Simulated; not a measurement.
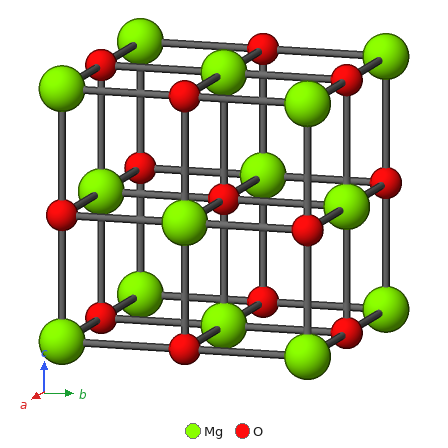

System: MgO, space group Fm-3m (No. 225). The picture shows the conventional cell.

The given structure:
```
Mg O
1.0
     0.00000    2.11323    2.11323
     2.11323    0.00000    2.11323
     2.11323    2.11323    0.00000
Mg O
1 1
Direct
  0.00000 0.00000 0.00000
  0.50000 0.50000 0.50000
```

Method: optical phonons of an insulator on the approach to the zone centre along x, y and z with the field of polar modes, imaginary frequencies are negative; plane waves with PAW datasets. Level: PBE, no spin polarisation.

```
    setting     value
wave cutoff    420 eV
     k mesh  10×10×10
occupations     fixed
   pressure     3 GPa
```

Describe the result: the polar optical modes, transverse and longitudinal, approaching the zone centre along x.

The transverse (TO, twofold) lines lie at 382.6 and the longitudinal (LO) ones at 692.2 cm⁻¹, the same along x, y and z by the cubic symmetry.

| at | frequency (cm⁻¹) | degeneracy | dipole strength ((D/Å)²/amu) |
| --- | --- | --- | --- |
| x | 382.6 | 2 | 18.9 |
| x | 692.2 | 1 | 9.47 |

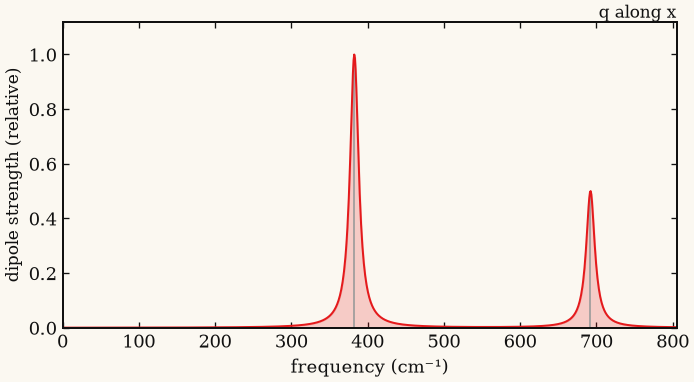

Lines are broadened by Lorentzians of 14 cm⁻¹ full width; the spectrum is scaled to its strongest line.

Time and hardware: the PBE phonon run behind this took 5.3 s of wall time on one thread of Intel Xeon 6975P-C (Granite Rapids), with a peak memory of 0.4 GiB. Launch command: `dft run input.yaml --threads 1 --pin off --max-ram 3072MiB --backend cpu --events-out ev --progress --plain --runs-dir out`. The host was shared, so the time is rough. The program was a development build.
